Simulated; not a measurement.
Geometry relaxation, with input and output: ZnPtC$_{6}$N$_{6}$ (part 1 of 2)

The run: geometry relaxation of ZnPtC$_{6}$N$_{6}$ (Fm-3m, 14 atoms in the cell). Method and program: DFT, PBE, plane-wave PAW, default files, scalar-relativistic, no spin polarisation.

The structure derives from an entry of the Crystallography Open Database. It belongs to a series of runs on one base structure; here: ions relaxed at fixed cell.

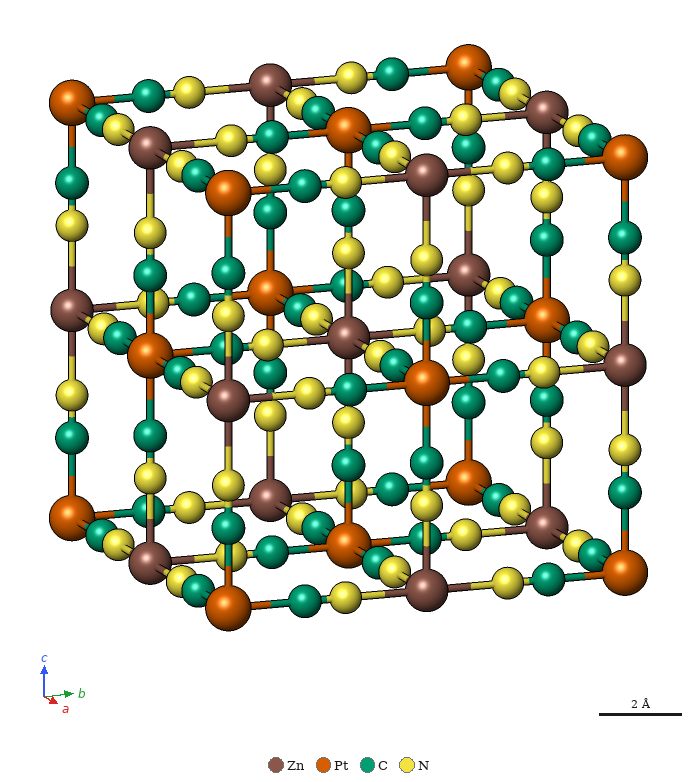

Fig. 1: The structure as given in the input (ball-and-stick view of the cell 4 times as large as that of the calculation, set on its symmetry axes, seen slightly off an axis).

Key numbers

```tsv
quantity	value
outcome	converged
space group (tolerance 0.01 Å)	Fm-3m (225)
electrons treated	84
free energy	−19647.2446 eV
Fermi energy	1.093 eV
gap on the k-point mesh	5.04 eV
pressure	2.16 GPa
final volume	291.23 Å³
field gradient V_zz (10²¹ V/m²)	Zn 0.0000, Pt 0.0000, C −3.78, C −3.78, C −3.78, C −3.78, C −3.78, C −3.78 (the first 8 of 14 sites)
largest force (length of the vector) at the end	0.001 eV/Å
final cell	a = 7.440 Å, b = 7.440 Å, c = 7.440 Å, α = 60.00°, β = 60.00°, γ = 60.00°
hardware	1 thread of Arm Neoverse V2, 24 GiB of memory available, shared host
wall time	57 s
peak memory	0.66 GiB
```

The source structure is a doubtful database entry. The program warns: the field gradients leave out spin–orbit coupling; the SCF threshold is looser than advised for the printed stress. Spin–orbit coupling is left out, which matters for Pt.

The input
```yaml
crystal:
  lattice:
    - [0.0, 5.261, 5.261]
    - [5.261, 0.0, 5.261]
    - [5.261, 5.261, 0.0]
  atoms:
    - { symbol: Zn, position: [0.5, 0.5, 0.5] }
    - { symbol: Pt, position: [0.0, 0.0, 0.0] }
    - { symbol: C, position: [0.1929, 0.1929, 0.8071] }
    - { symbol: C, position: [0.8071, 0.8071, 0.1929] }
    - { symbol: C, position: [0.8071, 0.1929, 0.1929] }
    - { symbol: C, position: [0.1929, 0.8071, 0.8071] }
    - { symbol: C, position: [0.1929, 0.8071, 0.1929] }
    - { symbol: C, position: [0.8071, 0.1929, 0.8071] }
    - { symbol: "N", position: [0.2957, 0.2957, 0.7043] }
    - { symbol: "N", position: [0.7043, 0.7043, 0.2957] }
    - { symbol: "N", position: [0.7043, 0.2957, 0.2957] }
    - { symbol: "N", position: [0.2957, 0.7043, 0.7043] }
    - { symbol: "N", position: [0.2957, 0.7043, 0.2957] }
    - { symbol: "N", position: [0.7043, 0.2957, 0.7043] }
kpoints:
  mp_grid: { grid: [6, 6, 6] }
scf:
  occupations: { method: fermi_dirac, width: 0.05 }
hamiltonian:
  xc: pbe
  pseudopotentials: { kind: paw }
output:
  forces: true
  stress: true
  populations: true
  efg:
    quadrupole_moments_barn: { Zn: 0.122, "N": 0.02044 }
    contact_densities: true
relax:
  f_tol: 0.02
  max_steps: 60
```

Launched with:
```bash
dft run input.yaml --threads 1 --pin off --max-ram 3072MiB --backend cpu --events-out ev --progress --plain --runs-dir out
```

Log
```
Warning: output.stress: scf.convergence.dr2_threshold = 1e-7 eV (the SCF's general default) is looser than the 1.4e-9 eV advised for a printed stress (1e-10 eV for each atom of the cell: 14). What an SCF threshold leaves in a stress goes as its square root, and in the free energy as the threshold itself, and one threshold admits the most on a small cell: of the crystals measured, under no hybrid functional and no lock of the moments, on runs that ended without the residual-converged pass, on stresses that held no estimate of that error, the worst erred by over 100 MPa in a component at 1e-7 eV an atom and by under 5 at 1e-10. Every solve of this run answers to scf.convergence.dr2_threshold, and the tensor of one is reported: a single SCF on the reported geometry and on this run's grids (its basis.xc_grid and basis.ecutrho_ratio typed), with scf.convergence.dr2_threshold at 1.4e-9 eV or tighter, prints it and tightens no other solve. Else set scf.convergence.dr2_threshold to 1.4e-9 eV or tighter. The threshold is an SCF's pass mark: one that does not reach it within its budget of iterations ends unconverged, or closes short of it on a stop that the run arms, and scf.convergence.dr2_threshold's page says what that costs each kind of run
Pt: output.efg is read without spin–orbit coupling, which moves field gradients at and beside such atoms by some per cent and up to a factor of two; PAW files take it under magnetization.noncollinear and magnetization.spin_orbit
Engine: dft, aarch64-unknown-linux-gnu
Pseudopotentials: kind: paw
Pseudopotential: Zn, paw, valence charge 12, recommended cutoff 420 eV (normal), Zn.paw
Pseudopotential: Pt, paw, valence charge 18, recommended cutoff 420 eV (normal), Pt.paw
Pseudopotential: C, paw, valence charge 4, recommended cutoff 420 eV (normal), C.paw
Pseudopotential: N, paw, valence charge 5, recommended cutoff 420 eV (normal), N.paw
Functional definition: PBE
  parameter kappa = 0.804
  parameter beta = 0.06672455060314922
  exchange = pbe_x(kappa = kappa, mu = beta*pi^2/3)
  correlation = pbe_c(beta = beta)
Crystal: 14 atoms, lattice volume = 291.229 Å³
Basis set: ecut = 420 eV, 5769 PW (Γ), exchange–correlation on 100×100×100 points (8 copies of the dense FFT grid, shifted against one another)
Bands: 56, of which v1, the nominal top of the filled ones, is band 42 counted from 1 (41 counted from 0)
Symmetry: 48 space group operations
Space group: Fm-3m (ITA 225), of the structure as read, at distance tolerance 6.6e-5 Å
k-points: 16 of 216
Non-local potential: Zn, projectors of the file, l = 0: 2, l = 1: 2, l = 2: 3, l = 3: 1
Non-local potential: Pt, projectors of the file, l = 0: 3, l = 1: 2, l = 2: 2, l = 3: 1
Non-local potential: C, projectors of the file, l = 0: 2, l = 1: 2, l = 2: 1
Non-local potential: N, projectors of the file, l = 0: 2, l = 1: 2, l = 2: 1
PAW form: soft (Blöchl's): semilocal exchange-correlation on the pseudo side does not see the compensation charge
PAW one-centre angular grid: Zn, 590 points (default); XC on 64 Gauss nodes
PAW one-centre angular grid: Pt, 590 points (default); XC on 64 Gauss nodes
PAW one-centre angular grid: C, 110 points (default); XC on 64 Gauss nodes
PAW one-centre angular grid: N, 110 points (default); XC on 64 Gauss nodes
Initial density: superposition of atomic densities (neutral atoms: chi_scale 0, normalization atom), corrected by the library's trained network
Initial wavefunctions: pseudopotential atomic-orbital guess
Functional: x = pbe(κ = 0.804, μ = 0.2195149727645171), c = pbe(β = 0.06672455060314922)
SCF iter   1: F=—  HF=-19644.834221 eV  |F-HF|=—  |Δ(HF+E_count)|=         —  Δρ=5.62e-3  dr2=1.23e-1  ethr=1.77e-3  ⟨swp⟩=5.6  Hψ=3615  notcnv=0  defer=17
preconditioner: auto → Resta (q_TF=auto, 2.218 Å⁻¹)  ε∞=3.3  [insulator: Δε(μ)=5.390 eV  Ē_g=12.394 eV  σ=0.050 eV  W_gap=1.00  n_scr=58 (ndim 8)  ℏωp=19.0 eV  f_vac=0.381  D(μ)=0.00/eV (n_scr^D=0)  ε∞_Penn≈3.3  vacuum switching on, ρ_ref=1.1e-2 e/Å³]
SCF iter   2: F=—  HF=-19644.862144 eV  |F-HF|=—  |Δ(HF+E_count)|=   2.79e-2  Δρ=2.71e-3  dr2=1.96e-2  ethr=1.47e-4  ⟨swp⟩=3.0  Hψ=1847  notcnv=0  defer=105
SCF iter   3: F=—  HF=-19644.870248 eV  |F-HF|=—  |Δ(HF+E_count)|=   8.10e-3  Δρ=1.22e-3  dr2=2.42e-3  ethr=2.33e-5  ⟨swp⟩=2.4  Hψ=1393  notcnv=0  defer=105
SCF iter   4: F=—  HF=-19644.880314 eV  |F-HF|=—  |Δ(HF+E_count)|=   1.01e-2  Δρ=6.19e-4  dr2=1.30e-3  ethr=2.88e-6  ⟨swp⟩=2.4  Hψ=1400  notcnv=0  defer=105
SCF iter   5: F=—  HF=-19644.880200 eV  |F-HF|=—  |Δ(HF+E_count)|=   1.14e-4  Δρ=1.15e-4  dr2=4.50e-5  ethr=1.55e-6  ⟨swp⟩=2.5  Hψ=1405  notcnv=0  defer=104
SCF iter   6: F=-19644.880199 eV  HF=-19644.880201 eV  |F-HF|=2.17e-6  |Δ(HF+E_count)|=   8.76e-7  Δρ=3.43e-5  dr2=3.21e-6  ethr=1.19e-8  ⟨swp⟩=4.8  Hψ=2951  notcnv=0
SCF 1 converged in 6 iterations: F = -19644.880199 eV  dr2 = 3.21e-6
  greatest PAW one-centre occupation: 1.000 electrons in one spin orbital (limit 2), on the Pt atom at site 1 (counted from 0), in its partial waves of l = 0
relax step   1: F+E_penalty+E_count = -19644.88019879 eV  Δ(F+E_penalty+E_count) = +0.000e0 eV  max|allowed force component| = 1.157e1 eV/Å  Δτ_max = 0.0000 Å  (6 SCF iters, dr2 threshold 1.00e-5 eV, accepted)
Initial density: handed on by an earlier stage of this run
Initial wavefunctions: those handed on with the density
iter 1 solved again at ethr=1.46e-3 eV; its pass at ethr=3.10e-3 eV (dr2=1.23e0 eV) is discarded
SCF iter   1: F=—  HF=-19647.626709 eV  |F-HF|=—  |Δ(HF+E_count)|=         —  Δρ=2.39e-2  dr2=1.21e0  ethr=1.46e-3  ⟨swp⟩=1.0  Hψ=3211  notcnv=0  defer=95
preconditioner: auto → Resta (q_TF=auto, 2.218 Å⁻¹)  ε∞=3.7  [insulator: Δε(μ)=5.051 eV  Ē_g=11.591 eV  σ=0.050 eV  W_gap=1.00  n_scr=58 (ndim 8)  ℏωp=19.0 eV  f_vac=0.389  D(μ)=0.00/eV (n_scr^D=0)  ε∞_Penn≈3.7  vacuum switching on, ρ_ref=9.7e-3 e/Å³]
SCF iter   2: F=—  HF=-19647.289452 eV  |F-HF|=—  |Δ(HF+E_count)|=   3.37e-1  Δρ=1.00e-2  dr2=2.51e-1  ethr=1.45e-3  ⟨swp⟩=2.0  Hψ=1476  notcnv=0  defer=95
SCF iter   3: F=—  HF=-19647.244361 eV  |F-HF|=—  |Δ(HF+E_count)|=   4.51e-2  Δρ=5.12e-3  dr2=9.19e-2  ethr=2.99e-4  ⟨swp⟩=2.3  Hψ=1764  notcnv=0  defer=110
SCF iter   4: F=—  HF=-19647.228108 eV  |F-HF|=—  |Δ(HF+E_count)|=   1.63e-2  Δρ=1.08e-3  dr2=2.42e-3  ethr=1.09e-4  ⟨swp⟩=2.1  Hψ=1162  notcnv=0  defer=110
SCF iter   5: F=—  HF=-19647.227783 eV  |F-HF|=—  |Δ(HF+E_count)|=   3.25e-4  Δρ=4.87e-4  dr2=1.09e-3  ethr=2.88e-6  ⟨swp⟩=2.0  Hψ=1431  notcnv=0  defer=110
SCF iter   6: F=—  HF=-19647.227542 eV  |F-HF|=—  |Δ(HF+E_count)|=   2.42e-4  Δρ=1.55e-4  dr2=7.71e-5  ethr=1.29e-6  ⟨swp⟩=2.0  Hψ=1298  notcnv=0  defer=110
SCF iter   7: F=—  HF=-19647.227550 eV  |F-HF|=—  |Δ(HF+E_count)|=   8.66e-6  Δρ=1.26e-4  dr2=3.13e-5  ethr=9.18e-8  ⟨swp⟩=4.0  Hψ=2816  notcnv=0
SCF iter   8: F=-19647.227531 eV  HF=-19647.227533 eV  |F-HF|=2.18e-6  |Δ(HF+E_count)|=   1.70e-5  Δρ=2.84e-5  dr2=2.97e-6  ethr=3.73e-8  ⟨swp⟩=4.0  Hψ=2595  notcnv=0
SCF 2 converged in 8 iterations: F = -19647.227531 eV  dr2 = 2.97e-6
relax step   2: F+E_penalty+E_count = -19647.22753104 eV  Δ(F+E_penalty+E_count) = -2.347e0 eV  max|allowed force component| = 8.455e-1 eV/Å  Δτ_max = 0.0422 Å  (8 SCF iters, dr2 threshold 1.00e-4 eV, accepted)
SCF iter   1: F=—  HF=-19647.247743 eV  |F-HF|=—  |Δ(HF+E_count)|=         —  Δρ=2.62e-3  dr2=1.40e-2  ethr=3.84e-4  ⟨swp⟩=2.5  Hψ=1859  notcnv=0  defer=110
preconditioner: auto → Resta (q_TF=auto, 2.218 Å⁻¹)  ε∞=3.6  [insulator: Δε(μ)=5.073 eV  Ē_g=11.727 eV  σ=0.050 eV  W_gap=1.00  n_scr=58 (ndim 8)  ℏωp=19.0 eV  f_vac=0.379  D(μ)=0.00/eV (n_scr^D=0)  ε∞_Penn≈3.6  vacuum switching on, ρ_ref=1.0e-2 e/Å³]
SCF iter   2: F=—  HF=-19647.245278 eV  |F-HF|=—  |Δ(HF+E_count)|=   2.47e-3  Δρ=1.32e-3  dr2=5.63e-3  ethr=1.67e-5  ⟨swp⟩=2.0  Hψ=1611  notcnv=0  defer=110
SCF iter   3: F=—  HF=-19647.244458 eV  |F-HF|=—  |Δ(HF+E_count)|=   8.20e-4  Δρ=6.85e-4  dr2=5.27e-4  ethr=6.70e-6  ⟨swp⟩=2.1  Hψ=1011  notcnv=0  defer=110
SCF iter   4: F=—  HF=-19647.244331 eV  |F-HF|=—  |Δ(HF+E_count)|=   1.26e-4  Δρ=1.21e-4  dr2=2.25e-5  ethr=6.27e-7  ⟨swp⟩=2.0  Hψ=1384  notcnv=0  defer=110
SCF iter   5: F=-19647.244327 eV  HF=-19647.244330 eV  |F-HF|=3.25e-6  |Δ(HF+E_count)|=   1.50e-6  Δρ=3.51e-5  dr2=3.73e-6  ethr=2.68e-8  ⟨swp⟩=4.0  Hψ=2812  notcnv=0
SCF 3 converged in 5 iterations: F = -19647.244327 eV  dr2 = 3.73e-6
relax step   3: F+E_penalty+E_count = -19647.24432672 eV  Δ(F+E_penalty+E_count) = -1.680e-2 eV  max|allowed force component| = 1.058e-1 eV/Å  Δτ_max = 0.0084 Å  (5 SCF iters, dr2 threshold 4.47e-5 eV, accepted)
SCF iter   1: F=—  HF=-19647.244771 eV  |F-HF|=—  |Δ(HF+E_count)|=         —  Δρ=3.58e-4  dr2=2.68e-4  ethr=2.70e-6  ⟨swp⟩=2.0  Hψ=1752  notcnv=0  defer=110
preconditioner: auto → Resta (q_TF=auto, 2.218 Å⁻¹)  ε∞=3.6  [insulator: Δε(μ)=5.046 eV  Ē_g=11.720 eV  σ=0.050 eV  W_gap=1.00  n_scr=58 (ndim 8)  ℏωp=19.0 eV  f_vac=0.379  D(μ)=0.00/eV (n_scr^D=0)  ε∞_Penn≈3.6  vacuum switching on, ρ_ref=1.0e-2 e/Å³]
SCF iter   2: F=—  HF=-19647.244601 eV  |F-HF|=—  |Δ(HF+E_count)|=   1.70e-4  Δρ=1.79e-4  dr2=1.07e-4  ethr=3.20e-7  ⟨swp⟩=2.0  Hψ=1620  notcnv=0  defer=110
SCF iter   3: F=—  HF=-19647.244586 eV  |F-HF|=—  |Δ(HF+E_count)|=   1.54e-5  Δρ=9.40e-5  dr2=1.26e-5  ethr=1.28e-7  ⟨swp⟩=2.1  Hψ=1011  notcnv=0  defer=110
SCF iter   4: F=—  HF=-19647.244583 eV  |F-HF|=—  |Δ(HF+E_count)|=   2.65e-6  Δρ=2.02e-5  dr2=9.07e-7  ethr=1.50e-8  ⟨swp⟩=2.0  Hψ=1376  notcnv=0  defer=110
SCF iter   5: F=-19647.244583 eV  HF=-19647.244583 eV  |F-HF|=2.47e-7  |Δ(HF+E_count)|=   1.33e-8  Δρ=9.65e-6  dr2=1.91e-7  ethr=8.34e-10  ⟨swp⟩=4.0  Hψ=2828  notcnv=0
SCF 4 converged in 5 iterations: F = -19647.244583 eV  dr2 = 1.91e-7
relax step   4: F+E_penalty+E_count = -19647.24458286 eV  Δ(F+E_penalty+E_count) = -2.561e-4 eV  max|allowed force component| = 9.842e-4 eV/Å  Δτ_max = 0.0011 Å  (5 SCF iters, dr2 threshold 7.00e-7 eV, accepted)
iter 1 solved again at ethr=2.31e-10 eV; its pass at ethr=3.10e-3 eV (dr2=1.94e-7 eV) is discarded
SCF iter   1: F=—  HF=-19647.244607 eV  |F-HF|=—  |Δ(HF+E_count)|=         —  Δρ=9.79e-6  dr2=1.94e-7  ethr=2.31e-10  ⟨swp⟩=1.0  Hψ=2208  notcnv=0  defer=110
preconditioner: auto → Resta (q_TF=auto, 2.218 Å⁻¹)  ε∞=3.6  [insulator: Δε(μ)=5.042 eV  Ē_g=11.718 eV  σ=0.050 eV  W_gap=1.00  n_scr=58 (ndim 8)  ℏωp=19.0 eV  f_vac=0.379  D(μ)=0.00/eV (n_scr^D=0)  ε∞_Penn≈3.6  vacuum switching on, ρ_ref=1.0e-2 e/Å³]
SCF iter   2: F=-19647.244583 eV  HF=-19647.244583 eV  |F-HF|=4.92e-8  |Δ(HF+E_count)|=   2.39e-5  Δρ=3.85e-6  dr2=5.02e-8  ethr=1.19e-10  ⟨swp⟩=3.0  Hψ=3490  notcnv=0
SCF 5 converged in 2 iterations: F = -19647.244583 eV  dr2 = 5.02e-8
relax step   5: F+E_penalty+E_count = -19647.24458300 eV  Δ(F+E_penalty+E_count) = -1.363e-7 eV  max|allowed force component| = 1.108e-3 eV/Å  Δτ_max = 0.0000 Å  (2 SCF iters, accepted)
```

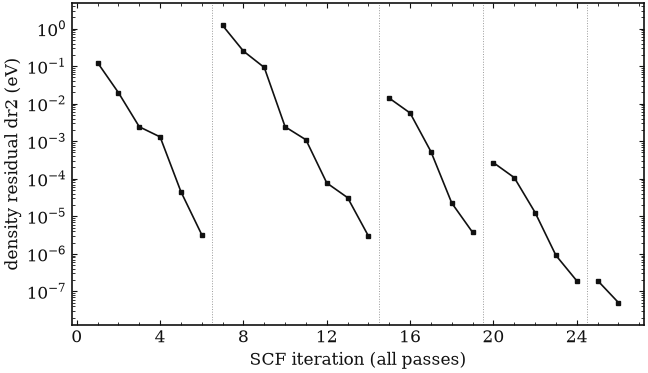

Fig. 2: Convergence of the self-consistent field: density residual dr2 against the SCF iteration. The dotted lines part the SCF passes of the relaxation: geometry steps, rejected trials and re-solves on a re-selected basis. The 5 passes take 2 to 8 iterations each, 26 in all.

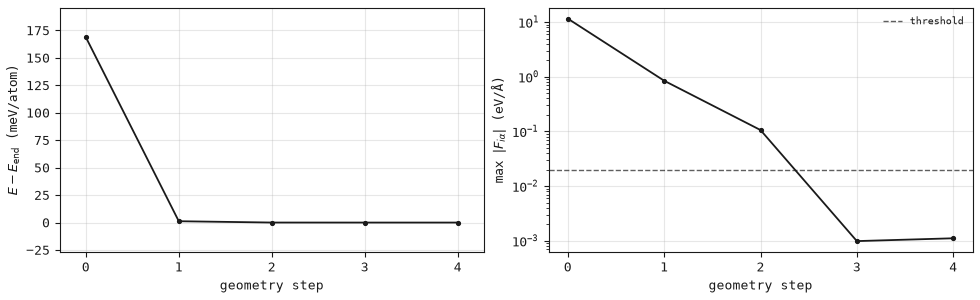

Fig. 3: Progress of the relaxation, step by step (the first geometry is step 0 here and step 1 in the log).

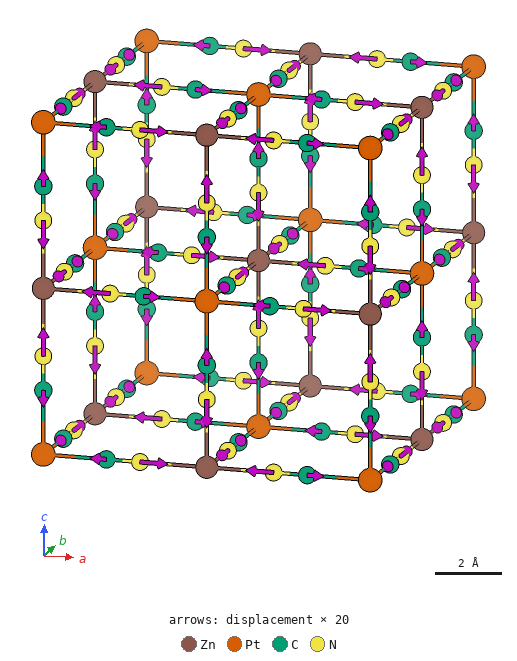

Fig. 4: The starting structure with the displacements as pink arrows, magnified 20 times (ball-and-stick view of the cell 4 times as large as that of the calculation, set on its symmetry axes, seen slightly off an axis). The energy falls by 169 meV per atom in 4 geometry steps. Largest force component: 12 eV/Å at the start, 0.0011 eV/Å at the end. The largest moves, 0.046 Å, are those of N9, N10, N11, N12, N13 and N14. By element the largest moves are N 0.046 Å, C 0.028 Å. Zn and Pt stay in place. The cell stays as it was. Among the contacts that change: C3–N9 1.082 → 1.156 Å, Zn1–N10 2.150 → 2.103 Å, Pt2–C3 2.030 → 2.002 Å. The space group stays Fm-3m (No. 225). (Atoms are counted from 1 in the order of the input.)

```
NSCF: frozen V_eff on 16 k-points
the band table was solved once a step of the walk had ended and its energy, with any forces and stress, was formed, with the checks that follow a solve (4475 applications of the Hamiltonian). They found nothing against the state; the energy, forces and stress were not computed again (output.eigenvalues in the input reference)
SCF converged after 2 iterations
Free energy (F): -19647.244583 eV
Harris-Foulkes:  -19647.244583 eV  (|F-HF|=4.92e-8)
Internal energy: -19647.244583 eV  (E = F + TS)
E sigma→0 (E₀):  -19647.244583 eV
Fermi energy:    1.092600 eV
```
